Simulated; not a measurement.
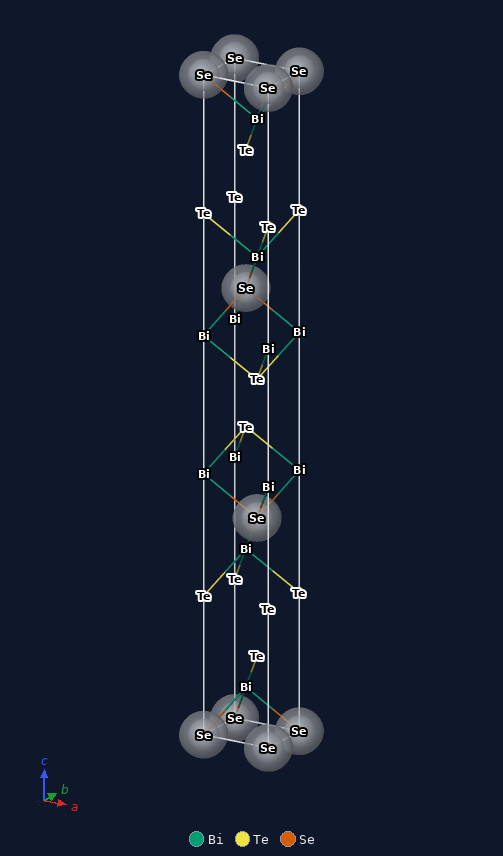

Bi$_{2}$Te$_{2}$Se. Isosurface of the ELF at 0.75 (grey), seen slightly off an axis. Only the valence region is drawn (cores and ρ < 0.01 e/Å³ removed). Sticks mark near contacts.

Space group R-3m; a structure from a database of computed crystals, not necessarily the ambient phase; changed on purpose from its base cell (volume × 0.94, shape and atoms relaxed); computed pressure about 3 GPa in this cell.

Level of theory: DFT PBEsol, scalar-relativistic, plane waves, PAW.

In a PAW calculation such maps are meaningful between the atoms, not at the nuclei.

Where are the electrons localised?

At this value the surface marks out three regions wrapped around Se (the valence shell of each), counted in one cell of 15 atoms. Any copies at cell faces, edges or corners count once. Profiles from the grid: Bi–Te (3.02 Å): the ELF peaks at about 0.65 in the valence shell of Te, 1.3 Å from its nucleus, and drops to about 0.35 between the two atoms. Bi–Se (3.03 Å): the ELF is about 0.30 at the midpoint.

The PBEsol fixed-volume relaxation behind this (5 atoms in its input) needed 4.6 min on 2 threads of Arm Neoverse V1, with a peak memory of 1.1 GiB. Launch command: `dft run input.yaml --threads 2 --pin off --max-ram 5120MiB --backend cpu --events-out ev --progress --plain --runs-dir out`. The host was shared with other jobs. The program was a development build.
